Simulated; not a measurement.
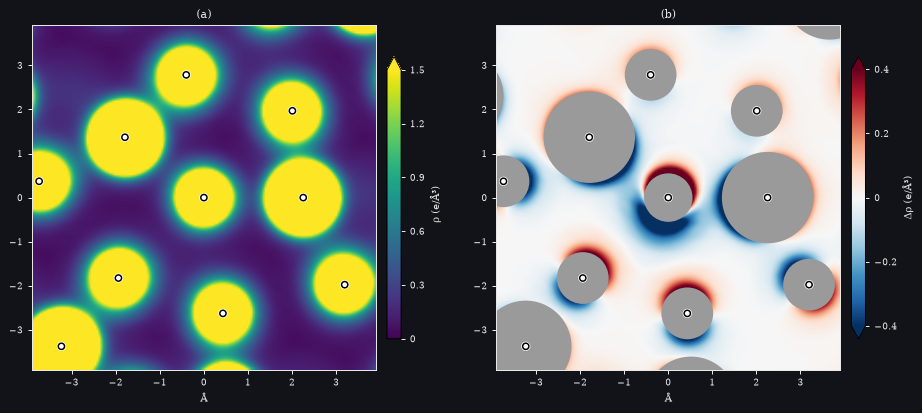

A point defect in HfO2, in a 48-site supercell (relaxed): (a) valence pseudo-density and (b) its difference from the perfect crystal, on a plane through the defect site (centre) and two of its neighbours; periodic copies of the defect may show near the edges. Circles mark nuclei; grey discs cover the cores in (b).

Host space group P2_12_12; k mesh 2×2×2, Gaussian smearing of 0.05 eV; spin-polarised. The host cell comes from a database of computed structures, not from a measurement. Periodic copies of the defect are only 8.7 Å apart, so its states may overlap. The defect started at one place with small seeded moments; other sites and spin states weren't tried.

The calculation used an electronic-structure code, DFT PBE, scalar-relativistic, plane waves, PAW.

### Which defect is it: F on an oxygen site, interstitial H or interstitial Li?

F on an oxygen site: the site holds an atom whose density differs from that of its host twins. Counted by group (filled d shells left out), the cell holds 1 valence electron more than the perfect one, and no moment. The electron count is odd, yet no moment remains: both spins share partly filled bands (by smearing, or filled at some k-points only), which isn't shown to be the ground state.

Time and hardware: 3 timed runs behind this (inputs of 48 atoms) took 7.2 s to 2 min of wall time each, on 4 threads of AMD EPYC 9R45 (Zen 5). Launch command: `dft run input.yaml --threads 4 --pin off --max-ram 10240MiB --backend cpu --events-out ev --progress --plain --runs-dir out`. The machines were shared, so the times are rough. The program was a development build.
